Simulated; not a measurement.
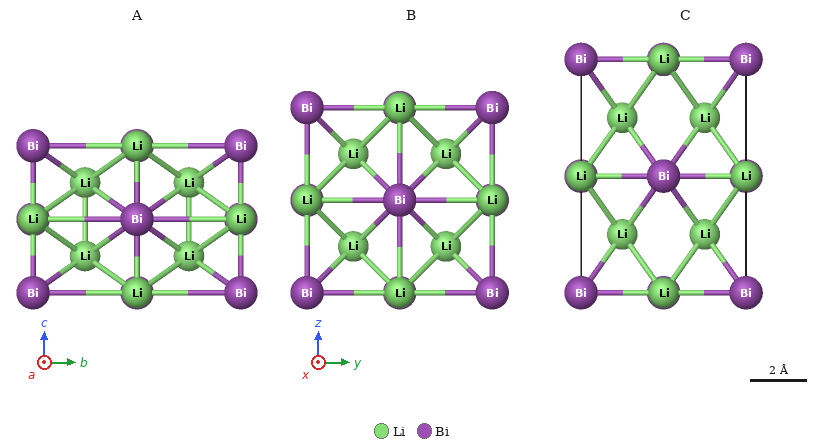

Energy scan for crystalline Li3Bi (Fm-3m), in which the ratio of the cell's length along z to its lengths across, counted as 1 for the reference, is changed at fixed volume (a tetragonal or Bain path), with the atoms kept at their fractional coordinates. x, y and z are the Cartesian axes of the input. Style: ball-and-stick. Shown: the conventional cell (4 times the calculation's cell), along the a axis. Lengths and directions refer to the drawn axes.

Theory: DFT LDA, scalar-relativistic, plane waves, PAW. Settings: plane-wave cutoff 420 eV; k-point mesh 10 × 10 × 10; occupations gaussian; smearing width 0.05 eV; no spin polarisation. Energies (free energies at the smearing named) are counted from the cell as listed in its source, which wasn't relaxed.

Q: Order these geometries by energy, lowest first.

A: Lowest first: B (the relative ratio 1.00, 0.0 meV/atom), C (the relative ratio 1.414, 91.0 meV/atom), A (the relative ratio 0.707, 116.3 meV/atom). Over the whole scan: the lowest computed point lies at the relative ratio 1.00 (0.0 meV/atom). The end points stand at 116.3 meV/atom (0.707) and 91.0 meV/atom (1.414). The unrelaxed reference is under a pressure of −2.0 GPa. The distortion takes the space group from Fm-3m to I4/mmm. At the relative ratio 1.414 the cell of the drawing goes a 6.691 → 5.961 Å, b 6.691 → 5.961 Å, c 6.691 → 8.429 Å. The band gap on the mesh, 0.44 eV in the reference, closes at 1.30, 1.414.

Time and hardware: 9 of the runs behind this (LDA single point; inputs of 4 atoms) took 3.7 to 7.6 s of wall time each (median 7.1 s), on one thread (processor not recorded). Launch command: `dft run input.yaml --threads 1 --pin off --max-ram 1228MiB --backend cpu --events-out ev --progress --plain --runs-dir out`. The program was a development build.
